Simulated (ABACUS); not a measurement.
**Geometry relaxation, with input and output: Ta (part 1 of 2)**

The run: geometry relaxation of Ta (P-1, 1 atom in the cell). Method and program: Kohn-Sham DFT of a periodic cell, BLYP with D2, PseudoDojo NC SR 0.4.1 PBE standard, no spin polarisation (ABACUS 3.10.1).

The structure derives from an entry of the Crystallography Open Database. It belongs to a series of runs on one base structure; here: dispersion = D2.

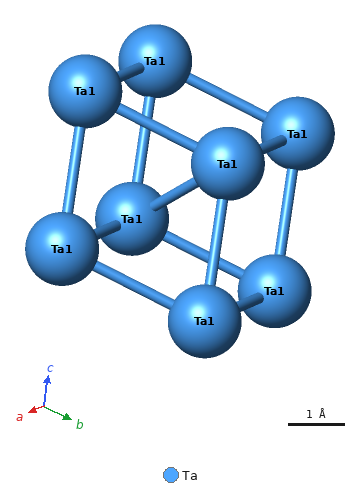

Figure 1. The input geometry (ball-and-stick view of the cell of the calculation, seen slightly off an axis; atoms are numbered from 1 in the order of the input). An atom can appear more than once, as a periodic image.

Results in brief

```csv
quantity,value
outcome,converged
space group (tolerance 0.01 Å),P-1 (2) → I4/mmm (139)
electrons treated,13
free energy,−1769.2817 eV
dispersion energy,−2.2502 eV
Fermi energy,19.498 eV
gap on the k-point mesh,none (metallic)
pressure,−0.02 GPa
final volume,17.54 Å³
largest force (length of the vector) at the end,under 0.001 eV/Å
final cell,"a = 2.835 Å, b = 2.835 Å, c = 2.834 Å, α = 109.28°, β = 109.28°, γ = 109.81°"
hardware,"4 threads of Intel Xeon (Granite Rapids), 64 GiB of memory available, shared host"
wall time,38 s (CPU time 2.4 min)
peak memory,0.4 GiB
```

Notes

Points of doubt noted for this run: home made orbitals. Spin–orbit coupling is left out, which matters for Ta.

Input
```python
"""Relaxation by an ASE optimiser with ABACUS as a small file-based calculator."""
import re
import subprocess
import numpy as np
from ase.calculators.calculator import Calculator, all_changes
from ase.filters import FrechetCellFilter
from ase.io import read
from ase.optimize import BFGS
from ase.stress import full_3x3_to_voigt_6_stress
from ase.units import Bohr, GPa

atoms = read("POSCAR")
atoms = atoms[(-atoms.numbers).argsort(kind="stable")]  # ABACUS lists atoms element by element
pseudo = {'Ta': 'Ta.upf'}
orbital = {'Ta': 'Ta_confined-atom_7au_3s2p2d1f.orb'}
magmoms = None
kmesh = [8, 8, 8]
params = {
    'suffix': 'Ta',
    'calculation': 'scf',
    'basis_type': 'lcao',
    'pseudo_dir': './',
    'orbital_dir': './',
    'symmetry': 1,
    'dft_functional': 'GGA_X_B88+GGA_C_LYP',
    'ecutwfc': 100,
    'pseudo_rcut': 7,
    'nspin': 1,
    'nbands': 11,
    'ks_solver': 'genelpa',
    'smearing_method': 'fd',
    'smearing_sigma': 0.00367493,
    'scf_thr': 1e-07,
    'scf_nmax': 100,
    'mixing_type': 'broyden',
    'mixing_beta': 0.7,
    'cal_force': 1,
    'cal_stress': 1,
    'vdw_method': 'd2',
    'vdw_s6': 1.2,
    'out_mul': 1,
}


def write_input(atoms):
    symbols = atoms.get_chemical_symbols()
    elements = list(dict.fromkeys(symbols))
    lines = ["ATOMIC_SPECIES"] + [f"{e} {atoms.get_masses()[symbols.index(e)]:.4f} {pseudo[e]}" for e in elements]
    if orbital:
        lines += ["", "NUMERICAL_ORBITAL"] + [orbital[e] for e in elements]
    lines += ["", "LATTICE_CONSTANT", f"{1 / Bohr:.10f}", "", "LATTICE_VECTORS"]
    lines += [" ".join(f"{x:.10f}" for x in v) for v in atoms.cell]
    lines += ["", "ATOMIC_POSITIONS", "Direct"]
    for e in elements:
        lines += ["", e, "0.0", str(symbols.count(e))]
        for i, p in enumerate(atoms.get_scaled_positions(wrap=False)):
            if symbols[i] == e:
                mag = "" if magmoms is None else " mag " + " ".join(str(x) for x in (magmoms[i] if isinstance(magmoms[i], list) else [magmoms[i]]))
                lines.append(" ".join(f"{x:.10f}" for x in p) + " 1 1 1" + mag)
    open("STRU", "w").write("\n".join(lines) + "\n")
    open("KPT", "w").write("K_POINTS\n0\nGamma\n%d %d %d 0 0 0\n" % tuple(kmesh))
    open("INPUT", "w").write("INPUT_PARAMETERS\n" + "".join(f"{k:<20s}{v}\n" for k, v in params.items()))


class Abacus(Calculator):
    implemented_properties = ["energy", "free_energy", "forces", "stress"]

    def calculate(self, atoms=None, properties=("energy",), system_changes=all_changes):
        super().calculate(atoms, properties, system_changes)
        write_input(self.atoms)
        subprocess.run(['mpirun', '-np', '4', 'abacus'], check=True)
        log = open("OUT.Ta/running_scf.log").read()
        if "charge density convergence is achieved" not in log:
            raise RuntimeError("SCF not converged")
        rows = lambda title, n: np.array([l.split()[-3:] for l in log.split(title)[-1].split("\n")[2:2 + n]], float)
        energy = float(re.findall(r"FINAL_ETOT_IS (\S+)", log)[-1])
        stress = -rows("TOTAL-STRESS", 3) / 10 * GPa  # ABACUS prints kbar, compression positive
        self.results = dict(energy=energy, free_energy=energy, forces=rows("TOTAL-FORCE", len(self.atoms)), stress=full_3x3_to_voigt_6_stress(stress))


atoms.calc = Abacus()
opt = BFGS(FrechetCellFilter(atoms), logfile="opt.log", trajectory="relax.traj")
print("optimiser converged:", opt.run(fmax=0.01, steps=60))
```

File POSCAR
```
Ta
1.0
   -1.7138403400      1.6638007000      1.6059510000
    1.6932035700     -1.6823021200      1.6038156500
    1.6862236500      1.6546854300     -1.6244524300
Ta
1
Direct
    0.0000000000      0.0000000000      0.0000000000
```

File INPUT
```
INPUT_PARAMETERS
suffix              Ta
calculation         scf
basis_type          lcao
pseudo_dir          ./
orbital_dir         ./
symmetry            1
dft_functional      GGA_X_B88+GGA_C_LYP
ecutwfc             100
pseudo_rcut         7
nspin               1
nbands              11
ks_solver           genelpa
smearing_method     fd
smearing_sigma      0.00367493
scf_thr             1e-07
scf_nmax            100
mixing_type         broyden
mixing_beta         0.7
cal_force           1
cal_stress          1
vdw_method          d2
vdw_s6              1.2
out_mul             1
```

File STRU
```
ATOMIC_SPECIES
Ta 180.9479 Ta.upf

NUMERICAL_ORBITAL
Ta_confined-atom_7au_3s2p2d1f.orb

LATTICE_CONSTANT
1.8897261258

LATTICE_VECTORS
-1.6398402946 1.6411171203 1.6301835099
1.6408776375 -1.6398639562 1.6298688817
1.6397544575 1.6396286595 -1.6287966579

ATOMIC_POSITIONS
Direct

Ta
0.0
1
0.0000000000 0.0000000000 0.0000000000 1 1 1
```

File KPT
```
K_POINTS
0
Gamma
8 8 8 0 0 0
```

Launch command:
```bash
OMP_NUM_THREADS=1 python run_abacus.py > log
```

Output
```
ABACUS v3.10.1

               Atomic-orbital Based Ab-initio Computation at UStc

 ------------------------------------------------------------------------------------

 READING GENERAL INFORMATION
                           global_out_dir = OUT.Ta/
                           global_in_card = INPUT
                               pseudo_dir = ./
                              orbital_dir = ./
                                    DSIZE = 4
                                    GSIZE = 1

 READING UNITCELL INFORMATION
                                    ntype = 1
                  lattice constant (Bohr) = 1.88973
              lattice constant (Angstrom) = 1

 READING ATOM TYPE 1
                               atom label = Ta
                      L=0, number of zeta = 3
                      L=1, number of zeta = 2
                      L=2, number of zeta = 2
                      L=3, number of zeta = 1
             number of atom for this type = 1

                        TOTAL ATOM NUMBER = 1
DIRECT COORDINATES
    atom                   x                   y                   z     mag                  vx                  vy                  vz
taud_Ta1            0.0000000000        0.0000000000        0.0000000000  0.0000        0.0000000000        0.0000000000        0.0000000000

                          Volume (Bohr^3) = 118.392
                             Volume (A^3) = 17.5438

 Lattice vectors: (Cartesian coordinate: in unit of a_0)
             -1.63984            +1.64112            +1.63018
             +1.64088            -1.63986            +1.62987
             +1.63975            +1.63963             -1.6288
 Reciprocal vectors: (Cartesian coordinate: in unit of 2 pi/a_0)
         -7.83636e-05           +0.304679           +0.306626
            +0.304719        -0.000121654           +0.306647
            +0.304841           +0.304817        -0.000214172
 The esolver type has been set to : ksdft_lcao

                PAO radial cut off (Bohr) = 7

 Read in pseudopotential file is Ta.upf
                     pseudopotential type = NC
          exchange-correlation functional = PBE
                 nonlocal core correction = 1
                        valence electrons = 13
                                     lmax = 3
                           number of zeta = 4
                     number of projectors = 8
                           L of projector = 0
                           L of projector = 0
                           L of projector = 1
                           L of projector = 1
                           L of projector = 2
                           L of projector = 2
                           L of projector = 3
                           L of projector = 3
 XC functional updated to : GGA_X_B88+GGA_C_LYP
          exchange-correlation functional = GGA_X_B88+GGA_C_LYP
     initial pseudo atomic orbital number = 10

 SETUP THE ELECTRONS NUMBER
            electron number of element Ta = 13
      total electron number of element Ta = 13
            AUTOSET number of electrons:  = 13
                           occupied bands = 7
                                   NLOCAL = 26
                                   NBANDS = 11
                                   NBANDS = 11
                                   NLOCAL = 26

%%%%%%%%%%%%%%%%%%%%%%%%%%%%%%%%%%%%%%%%%%%%%%%%%%%%%%%%%%%%%%%%%%%%%%%%%%%%%%%%%%%%%%%%%%%%%%%%%%%%%%%%%%
 Warning: the number of valence electrons in pseudopotential > 5 for Ta: [Xe] 4f14 5d3 6s2
 Pseudopotentials with additional electrons can yield (more) accurate outcomes, but may be less efficient.
 If you're confident that your chosen pseudopotential is appropriate, you can safely ignore this warning.
%%%%%%%%%%%%%%%%%%%%%%%%%%%%%%%%%%%%%%%%%%%%%%%%%%%%%%%%%%%%%%%%%%%%%%%%%%%%%%%%%%%%%%%%%%%%%%%%%%%%%%%%%%

 SETUP THE PLANE WAVE BASIS
 energy cutoff for charge/potential (unit:Ry) = 400
            fft grid for charge/potential = [ 36, 36, 36 ]
                        fft grid division = [ 3, 3, 3 ]
        big fft grid for charge/potential = [ 12, 12, 12 ]
                                     nbxx = 432
                                     nrxx = 11664

 SETUP PLANE WAVES FOR CHARGE/POTENTIAL
                    number of plane waves = 15923
                         number of sticks = 857

 PARALLEL PW FOR CHARGE/POTENTIAL
     PROC   COLUMNS(POT)             PW
        1            215           3981
        2            214           3980
        3            214           3981
        4            214           3981
 --------------- sum -------------------
        4            857          15923
                            number of |g| = 3405
                                  max |g| = 36.1797
                                  min |g| = 0

----------- Double Check Mixing Parameters Begin ------------
mixing_type: broyden
mixing_beta: 0.7
mixing_gg0: 1
mixing_gg0_min: 0.1
mixing_ndim: 8
----------- Double Check Mixing Parameters End ------------

 LATTICE VECTORS: (CARTESIAN COORDINATE: IN UNIT OF A0)
             -1.63984            +1.64112            +1.63018
             +1.64088            -1.63986            +1.62987
             +1.63975            +1.63963             -1.6288
                       right hand lattice = 1
                                   NORM_A = 2.83546
                                   NORM_B = 2.83516
                                   NORM_C = 2.83375
                           ALPHA (DEGREE) = 109.281
                           BETA  (DEGREE) = 109.282
                           GAMMA (DEGREE) = 109.814

 The lattice vectors have been changed (STRU_SIMPLE.cif)

(for optimal symmetric configuration:)
                             BRAVAIS TYPE = 14
                     BRAVAIS LATTICE NAME = 14. Triclinic cell
                                    ibrav = 14
                                    IBRAV = 14
                                  BRAVAIS = TRICLINIC CELL
                       LATTICE CONSTANT A = 2.83375
                                B/A RATIO = 1.63158
                                C/A RATIO = 1.91927
                               COS(ALPHA) = 0.00209875
                                COS(BETA) = 0.525612
                               COS(GAMMA) = 0.81542
Original cell was already a primitive cell.
                        ROTATION MATRICES = 2
              PURE POINT GROUP OPERATIONS = 2
                   SPACE GROUP OPERATIONS = 2
                                       C2 = 0
                                       C3 = 0
                                       C4 = 0
                                       C6 = 0
                                       S1 = 0
                                       S3 = 0
                                       S4 = 0
                                       S6 = 0
                              POINT GROUP = S_2
                                       C2 = 0
                                       C3 = 0
                                       C4 = 0
                                       C6 = 0
                                       S1 = 0
                                       S3 = 0
                                       S4 = 0
                                       S6 = 0
               POINT GROUP IN SPACE GROUP = S_2

 SETUP K-POINTS
                                    nspin = 1
                   Input type of k points = Monkhorst-Pack(Gamma)
                                   nkstot = 512
                       right hand lattice = 1
(for reciprocal lattice: )
                             BRAVAIS TYPE = 14
                     BRAVAIS LATTICE NAME = 14. Triclinic cell
                                    ibrav = 14
                       right hand lattice = 1
(for k-lattice: )
                             BRAVAIS TYPE = 14
                     BRAVAIS LATTICE NAME = 14. Triclinic cell
                                    ibrav = 14
                       right hand lattice = 1
                        ROTATION MATRICES = 2
                               nkstot_ibz = 260
K-POINTS REDUCTION ACCORDING TO SYMMETRY
     IBZ    DIRECT_X    DIRECT_Y    DIRECT_Z  WEIGHT  ibz2bz
       1  0.00000000  0.00000000  0.00000000  0.0020       0
       2  0.12500000  0.00000000  0.00000000  0.0039       1
       3  0.25000000  0.00000000  0.00000000  0.0039       2
       4  0.37500000  0.00000000  0.00000000  0.0039       3
       5  0.50000000  0.00000000  0.00000000  0.0020       4
       6  0.00000000  0.12500000  0.00000000  0.0039       8
       7  0.12500000  0.12500000  0.00000000  0.0039       9
       8  0.25000000  0.12500000  0.00000000  0.0039      10
       9  0.37500000  0.12500000  0.00000000  0.0039      11
      10  0.50000000  0.12500000  0.00000000  0.0039      12
      11  0.37500000 -0.12500000  0.00000000  0.0039      13
      12  0.25000000 -0.12500000  0.00000000  0.0039      14
      13 -0.12500000  0.12500000  0.00000000  0.0039      15
      14  0.00000000  0.25000000  0.00000000  0.0039      16
      15  0.12500000  0.25000000  0.00000000  0.0039      17
      16  0.25000000  0.25000000  0.00000000  0.0039      18
      17  0.37500000  0.25000000  0.00000000  0.0039      19
      18  0.50000000  0.25000000  0.00000000  0.0039      20
      19  0.37500000 -0.25000000  0.00000000  0.0039      21
      20 -0.25000000  0.25000000  0.00000000  0.0039      22
      21 -0.12500000  0.25000000  0.00000000  0.0039      23
      22  0.00000000  0.37500000  0.00000000  0.0039      24
      23  0.12500000  0.37500000  0.00000000  0.0039      25
      24  0.25000000  0.37500000  0.00000000  0.0039      26
      25  0.37500000  0.37500000  0.00000000  0.0039      27
      26  0.50000000  0.37500000  0.00000000  0.0039      28
      27 -0.37500000  0.37500000  0.00000000  0.0039      29
      28 -0.25000000  0.37500000  0.00000000  0.0039      30
      29 -0.12500000  0.37500000  0.00000000  0.0039      31
      30  0.00000000  0.50000000  0.00000000  0.0020      32
[... 230 further k points ...]

                               nkstot now = 260
[... K-POINTS DIRECT COORDINATES: 260 rows ...]

           k-point number in this process = 260
       minimum distributed K point number = 260
[... stars of the k points ...]

[... K-POINTS CARTESIAN COORDINATES: 260 rows ...]

[... K-POINTS DIRECT COORDINATES: 260 rows ...]

 SETUP PLANE WAVES FOR WAVE FUNCTIONS
     energy cutoff for wavefunc (unit:Ry) = 100
              fft grid for wave functions = [ 36, 36, 36 ]
                    number of plane waves = 3253
                         number of sticks = 297

 PARALLEL PW FOR WAVE FUNCTIONS
     PROC   COLUMNS(POT)             PW
        1             74            814
        2             74            813
        3             75            813
        4             74            813
 --------------- sum -------------------
        4            297           3253

 SET NONLOCAL PSEUDOPOTENTIAL PROJECTORS
 max number of nonlocal projetors among all species is 8
```
